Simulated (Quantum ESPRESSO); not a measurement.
CuPd: geometry relaxation

System: CuPd (Cmmm, 2 atoms in the cell).
Method: Kohn-Sham DFT of a periodic cell, PBEsol, GBRV 1.5 PBEsol, no spin polarisation (Quantum ESPRESSO 7.5).

The structure derives from an entry of the Crystallography Open Database.

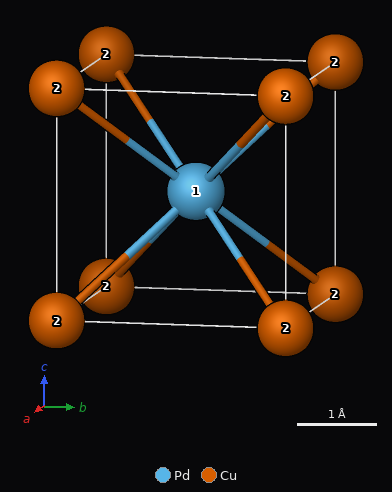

Fig. 1: The starting structure (ball-and-stick view of the cell of the calculation, seen slightly off an axis; atoms are numbered from 1 in the order of the input). An atom can appear more than once, as a periodic image. Near neighbours in the periodic cell (some may lie outside the picture): Pd has 8 Cu at 2.58 to 2.60 Å; Cu has 8 Pd at 2.58 to 2.60 Å.

Input
```
&CONTROL
  calculation = 'relax'
  prefix = 'pwscf'
  outdir = './tmp'
  pseudo_dir = './pseudo'
  tprnfor = .true.
  tstress = .true.
  disk_io = 'low'
  nstep = 40
  forc_conv_thr = 0.0004
  etot_conv_thr = 1d-05
/
&SYSTEM
  ibrav = 0
  nat = 2
  ntyp = 2
  ecutwfc = 56
  ecutrho = 448
  nbnd = 25
  occupations = 'smearing'
  smearing = 'fd'
  degauss = 0.00367493
/
&ELECTRONS
  conv_thr = 4d-10
  electron_maxstep = 120
  mixing_beta = 0.5
/
&IONS
  ion_dynamics = 'bfgs'
/
ATOMIC_SPECIES
Pd   106.4200 pd_pbesol_v1.4.uspp.F.UPF
Cu    63.5460 cu_pbesol_v1.2.uspp.F.UPF
CELL_PARAMETERS angstrom
   2.9880000000    0.0149400000    0.0000000000
   0.0149400000    2.9880000000    0.0000000000
   0.0000000000    0.0000000000    2.9880000000
ATOMIC_POSITIONS angstrom
Pd     1.5014700000    1.5014700000    1.4940000000
Cu     0.0000000000    0.0000000000    0.0000000000
K_POINTS automatic
9 9 9 0 0 0
```

Hardware: 2 threads of Arm Neoverse V2, 24 GiB of memory available, shared host.

Launch command:
```bash
OMP_NUM_THREADS=1 mpirun -n 2 pw.x -nk 2 -in pw.in > pw.out
```

Log
```
This program is part of the open-source Quantum ESPRESSO suite
     for quantum simulation of materials; please cite
         "P. Giannozzi et al., J. Phys.:Condens. Matter 21 395502 (2009);
         "P. Giannozzi et al., J. Phys.:Condens. Matter 29 465901 (2017);
         "P. Giannozzi et al., J. Chem. Phys. 152 154105 (2020);
          URL
     in publications or presentations arising from this work. More details at

     Message from routine setup:
     using ibrav=0 with symmetry is DISCOURAGED, use correct ibrav instead

     K-points division:     npool     =       2
     Subspace diagonalization in iterative solution of the eigenvalue problem:
     a serial algorithm will be used

     G-vector sticks info
     --------------------
     sticks:   dense  smooth     PW     G-vecs:    dense   smooth      PW
     Sum        1133     569    177                28747    10187    1775

     Using Slab Decomposition

     bravais-lattice index     =            0
     lattice parameter (alat)  =       5.6466  a.u.
     unit-cell volume          =     180.0228 (a.u.)^3
     number of atoms/cell      =            2
     number of atomic types    =            2
     number of electrons       =        35.00
     number of Kohn-Sham states=           25
     kinetic-energy cutoff     =      56.0000  Ry
     charge density cutoff     =     448.0000  Ry
     scf convergence threshold =      4.0E-10
     mixing beta               =       0.5000
     number of iterations used =            8  plain     mixing
     energy convergence thresh.=      1.0E-05
     force convergence thresh. =      4.0E-04
     Exchange-correlation= SLA  PW   PSX  PSC
                           (   1   4  10   8   0   0   0)
     nstep                     =           40

     celldm(1)=   5.646572  celldm(2)=   0.000000  celldm(3)=   0.000000
     celldm(4)=   0.000000  celldm(5)=   0.000000  celldm(6)=   0.000000

     crystal axes: (cart. coord. in units of alat)
               a(1) = (   0.999988   0.005000   0.000000 )
               a(2) = (   0.005000   0.999988   0.000000 )
               a(3) = (   0.000000   0.000000   0.999988 )

     reciprocal axes: (cart. coord. in units 2 pi/alat)
               b(1) = (  1.000038 -0.005000  0.000000 )
               b(2) = ( -0.005000  1.000038  0.000000 )
               b(3) = (  0.000000  0.000000  1.000012 )

     PseudoPot. # 1 for Pd read from file:
     pd_pbesol_v1.4.uspp.F.UPF
     Pseudo is Ultrasoft + core correction, Zval = 16.0
     Generated by new atomic code, or converted to UPF format
     Using radial grid of  887 points,  6 beta functions with:
                l(1) =   0
                l(2) =   0
                l(3) =   1
                l(4) =   1
                l(5) =   2
                l(6) =   2
     Q(r) pseudized with  8 coefficients,  rinner =    1.130   1.130   1.130
                                                       1.130   1.130

     PseudoPot. # 2 for Cu read from file:
     cu_pbesol_v1.2.uspp.F.UPF
     Pseudo is Ultrasoft + core correction, Zval = 19.0
     Generated by new atomic code, or converted to UPF format
     Using radial grid of  867 points,  6 beta functions with:
                l(1) =   0
                l(2) =   0
                l(3) =   1
                l(4) =   1
                l(5) =   2
                l(6) =   2
     Q(r) pseudized with  8 coefficients,  rinner =    1.150   1.150   1.150
                                                       1.150   1.150

     atomic species   valence    mass     pseudopotential
     Pd               16.00   106.42000     Pd( 1.00)
     Cu               19.00    63.54600     Cu( 1.00)

      8 Sym. Ops., with inversion, found

   Cartesian axes

     site n.     atom                  positions (alat units)
         1        Pd     tau(   1) = (   0.5024937   0.5024937   0.4999938  )
         2        Cu     tau(   2) = (   0.0000000   0.0000000   0.0000000  )

     number of k points=   125  Fermi-Dirac smearing, width (Ry)=  0.0037

     Number of k-points >= 100: set verbosity='high' to print them.

     Dense  grid:    28747 G-vectors     FFT dimensions: (  40,  40,  40)

     Smooth grid:    10187 G-vectors     FFT dimensions: (  27,  27,  27)

     Initial potential from superposition of free atoms

     starting charge      33.5000, renormalised to      35.0000

     negative rho (up, down):  7.455E-02 0.000E+00
     Starting wfcs are   25 randomized atomic wfcs

     Self-consistent Calculation

     iteration #  1     ecut=    56.00 Ry     beta= 0.50
     Davidson diagonalization with overlap
     ethr =  1.00E-02,  avg # of iterations =  4.4

     negative rho (up, down):  7.318E-02 0.000E+00

     total energy              =    -600.31694225 Ry
     estimated scf accuracy    <       4.60257299 Ry

     iteration #  2     ecut=    56.00 Ry     beta= 0.50
     Davidson diagonalization with overlap
     ethr =  1.00E-02,  avg # of iterations =  2.0

     negative rho (up, down):  7.455E-02 0.000E+00

     total energy              =    -601.78914887 Ry
     estimated scf accuracy    <       2.34146877 Ry

     iteration #  3     ecut=    56.00 Ry     beta= 0.50
     Davidson diagonalization with overlap
     ethr =  6.69E-03,  avg # of iterations =  2.0

     negative rho (up, down):  7.448E-02 0.000E+00

     total energy              =    -602.11914743 Ry
     estimated scf accuracy    <       0.32390514 Ry

     iteration #  4     ecut=    56.00 Ry     beta= 0.50
     Davidson diagonalization with overlap
     ethr =  9.25E-04,  avg # of iterations =  1.8

     negative rho (up, down):  7.462E-02 0.000E+00

     total energy              =    -602.16605595 Ry
     estimated scf accuracy    <       0.03202827 Ry

     iteration #  5     ecut=    56.00 Ry     beta= 0.50
     Davidson diagonalization with overlap
     ethr =  9.15E-05,  avg # of iterations =  2.2

     negative rho (up, down):  7.476E-02 0.000E+00

     total energy              =    -602.16981404 Ry
     estimated scf accuracy    <       0.00085569 Ry

     iteration #  6     ecut=    56.00 Ry     beta= 0.50
     Davidson diagonalization with overlap
     ethr =  2.44E-06,  avg # of iterations =  3.1

     negative rho (up, down):  7.478E-02 0.000E+00

     total energy              =    -602.16986914 Ry
     estimated scf accuracy    <       0.00008200 Ry

     iteration #  7     ecut=    56.00 Ry     beta= 0.50
     Davidson diagonalization with overlap
     ethr =  2.34E-07,  avg # of iterations =  2.0

     negative rho (up, down):  7.479E-02 0.000E+00

     total energy              =    -602.16988831 Ry
     estimated scf accuracy    <       0.00000891 Ry

     iteration #  8     ecut=    56.00 Ry     beta= 0.50
     Davidson diagonalization with overlap
     ethr =  2.55E-08,  avg # of iterations =  1.9

     negative rho (up, down):  7.479E-02 0.000E+00

     total energy              =    -602.16989020 Ry
     estimated scf accuracy    <       0.00000039 Ry

     iteration #  9     ecut=    56.00 Ry     beta= 0.50
     Davidson diagonalization with overlap
     ethr =  1.10E-09,  avg # of iterations =  2.0

     negative rho (up, down):  7.480E-02 0.000E+00

     total energy              =    -602.16989029 Ry
     estimated scf accuracy    <          2.5E-09 Ry

     iteration # 10     ecut=    56.00 Ry     beta= 0.50
     Davidson diagonalization with overlap
     ethr =  7.10E-12,  avg # of iterations =  4.1

     negative rho (up, down):  7.480E-02 0.000E+00

     total energy              =    -602.16989029 Ry
     estimated scf accuracy    <          1.3E-09 Ry

     iteration # 11     ecut=    56.00 Ry     beta= 0.50
     Davidson diagonalization with overlap
     ethr =  3.81E-12,  avg # of iterations =  1.0

     negative rho (up, down):  7.480E-02 0.000E+00

     End of self-consistent calculation

     Number of k-points >= 100: set verbosity='high' to print the bands.

     the Fermi energy is    16.8854 ev

!    total energy              =    -602.16989029 Ry
     estimated scf accuracy    <          6.3E-11 Ry
     smearing contrib. (-TS)   =      -0.00104857 Ry
     internal energy E=F+TS    =    -602.16884171 Ry

     The total energy is F=E-TS. E is the sum of the following terms:
     one-electron contribution =    -323.22386844 Ry
     hartree contribution      =     187.00608667 Ry
     xc contribution           =     -69.56654091 Ry
     ewald contribution        =    -396.38451904 Ry

     convergence has been achieved in  11 iterations

     negative rho (up, down):  7.480E-02 0.000E+00

     Forces acting on atoms (cartesian axes, Ry/au):

     atom    1 type  1   force =     0.00000000    0.00000000    0.00000000
     atom    2 type  2   force =     0.00000000    0.00000000    0.00000000

     Total force =     0.000000     Total SCF correction =     0.000000

     Computing stress (Cartesian axis) and pressure

     negative rho (up, down):  7.480E-02 0.000E+00
          total   stress  (Ry/bohr**3)                   (kbar)     P=      -42.58
  -0.00028973  -0.00006540   0.00000000          -42.62       -9.62        0.00
  -0.00006540  -0.00028973   0.00000000           -9.62      -42.62        0.00
   0.00000000   0.00000000  -0.00028879            0.00        0.00      -42.48

     BFGS Geometry Optimization
     Energy error            =      0.0E+00 Ry
     Gradient error          =      0.0E+00 Ry/Bohr

     bfgs converged in   1 scf cycles and   0 bfgs steps
     (criteria: energy <  1.0E-05 Ry, force <  4.0E-04 Ry/Bohr)

     End of BFGS Geometry Optimization

     Final energy             =    -602.1698902876 Ry
Begin final coordinates

ATOMIC_POSITIONS (angstrom)
Pd               1.5014700000        1.5014700000        1.4940000000
Cu               0.0000000000        0.0000000000        0.0000000000
End final coordinates

=------------------------------------------------------------------------------=
   JOB DONE.
=------------------------------------------------------------------------------=
```

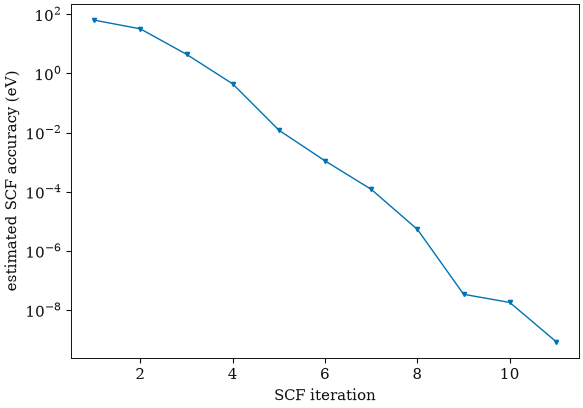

Fig. 2: Convergence of the self-consistent field: estimated SCF accuracy against the iteration. The field takes 11 iterations in all.

Key numbers

- outcome: converged
- space group (tolerance 0.01 Å): Cmmm (65)
- electrons treated: 35
- free energy: −8192.9387 eV
- Fermi energy: 16.885 eV
- gap on the k-point mesh: none (metallic)
- pressure: −4.26 GPa
- final volume: 26.68 Å³
- largest force (length of the vector): under 0.001 eV/Å
- wall time: 31 s (CPU time 61 s)
- peak memory: 0.26 GiB

Notes

Notes on the run: negative rho.
